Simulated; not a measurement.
**A point defect in InP: densities and their changes**

Supercell: a = 9.95 Å, b = 9.95 Å, c = 14.25 Å, α = 109.27°, β = 109.27°, γ = 93.09°.

The calculation used DFT PBE, scalar-relativistic, plane waves, PAW.

Core electrons are frozen (PAW), so the maps are meaningful between the atoms, not at the nuclei.

### 1. The defect

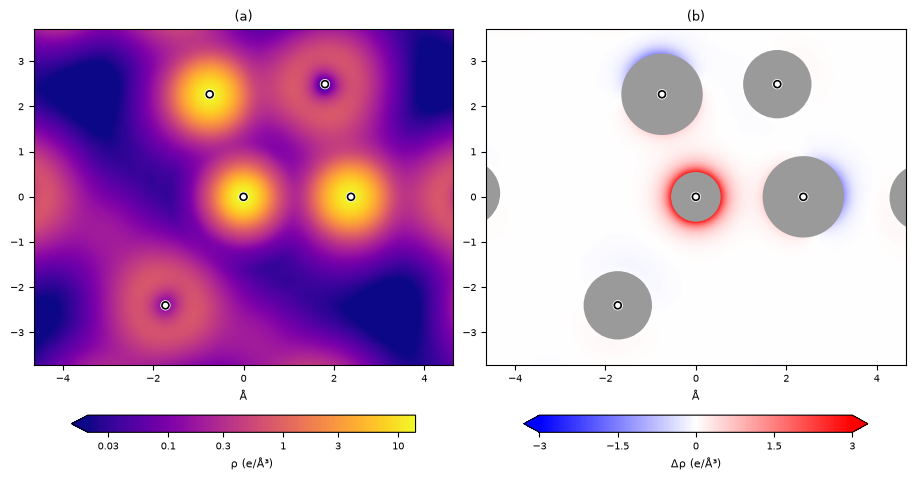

A point defect in InP, in a 48-site supercell (relaxed): (a) valence pseudo-density and (b) its difference from the perfect crystal, on a plane through the defect site (centre) and two of its neighbours; periodic copies of the defect may show near the edges. Circles mark nuclei; grey discs cover the cores in (b).

Host space group P6_3mc; k mesh 1×1×1 (Γ alone, too coarse to place levels well against the band edges), Gaussian smearing of 0.05 eV; spin-polarised. The host cell comes from a database of computed structures, not from a measurement. The defect started at one place with small seeded moments; other sites and spin states weren't tried.

Which defect is it: a phosphorus vacancy, an indium vacancy or interstitial F?

Interstitial F: the cell holds an extra atom off the host sites. Counted by group (filled d shells left out), the cell holds 7 valence electrons more than the perfect one, and no moment. The electron count is odd, yet no moment remains: both spins share partly filled bands (by smearing, or filled at some k-points only), which isn't shown to be the ground state.

### 2. States near the Fermi level

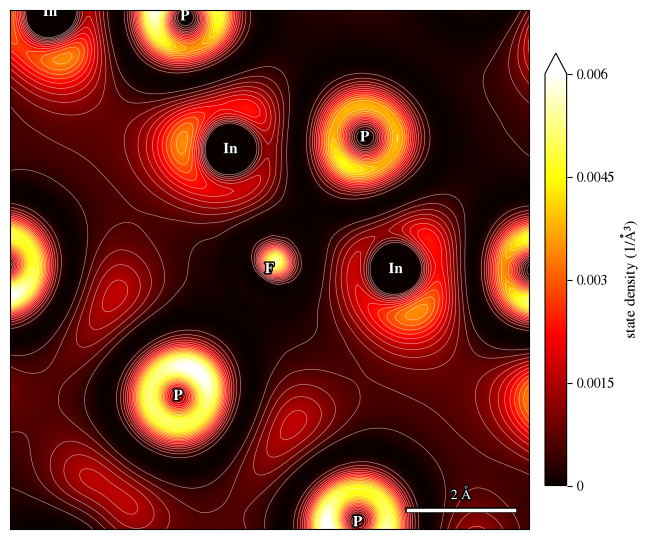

*Interstitial F in InP (48-site supercell, relaxed). Density of the Kohn–Sham states between +0.63 and +0.69 eV from the Fermi level, scaled to one electron: a map on a plane through the defect site (centre) and two of its neighbours; periodic copies of the defect may show near the edges.*

Describe this state.

The summed density of these states is spread over much of the cell: under 10 % lies on the four atoms within 2.5 Å of the site, out of 49.
Shares are sums over atomic cells sized by the Bader volumes.
Projected on a minimal set of atomic orbitals, a measure other than the cells, its character is In 5s (55 %) and P 3s (40 %).
The window holds 2 spin-orbitals, empty.
The perfect supercell's gap on this k mesh is 0.6 eV (semilocal functionals narrow gaps, and a coarse mesh can miss the band edges).

### 3. Changing the charge

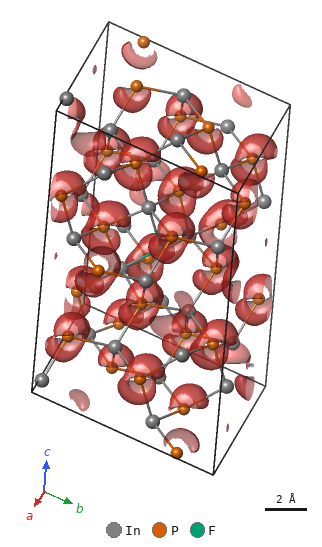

Interstitial F in InP (48-site supercell, charge −1 at the neutral defect's positions). Change of density from the neutral defect, for each electron added, positive where density is gained: red surfaces at +0.002 and blue ones at −0.002 1/Å³, in the supercell (defect at the centre) seen at an oblique angle (the regions close to the nuclei are left out). Cores are masked to 0.9 Å (In), 0.8 Å (P) and 0.6 Å (F).

Host space group P6_3mc; k mesh 1×1×1 (Γ alone, too coarse to place levels well against the band edges), Gaussian smearing of 0.05 eV; spin-polarised; the charge is compensated by a uniform background, with no correction for the cell's size. The F atom has relaxed 1.7 Å away from where it was put; distances are from its end position. The host cell comes from a database of computed structures, not from a measurement. The defect started at one place with small seeded moments; other sites and spin states weren't tried.

Where does the charge come from or go?

The map is the change of the whole density, so it holds the host's screening as well as the carrier: under 10 % of it stands above the even share that like atoms far from the site hold, and under 10 % lies on the four atoms within 2.5 Å of the site, out of 49. Shares are sums over atomic cells sized by the Bader volumes. Neither charge state keeps a moment in this calculation; in the one with an odd electron count both spins share partly filled bands, which isn't shown to be the ground state. The neutral cell has no gap at its Fermi level: its highest electrons sit in a partly filled band, so moments needn't be whole; PBE's narrow gaps, its spreading of carriers and the small cell can add to this.

Run times: 2.1 min (neutral defect), 5.1 s (perfect supercell), 16 s (state densities) and 110 s (charged defect), on 8 threads of Intel(R) Xeon(R) Platinum 8488C (Sapphire Rapids) (shared host).
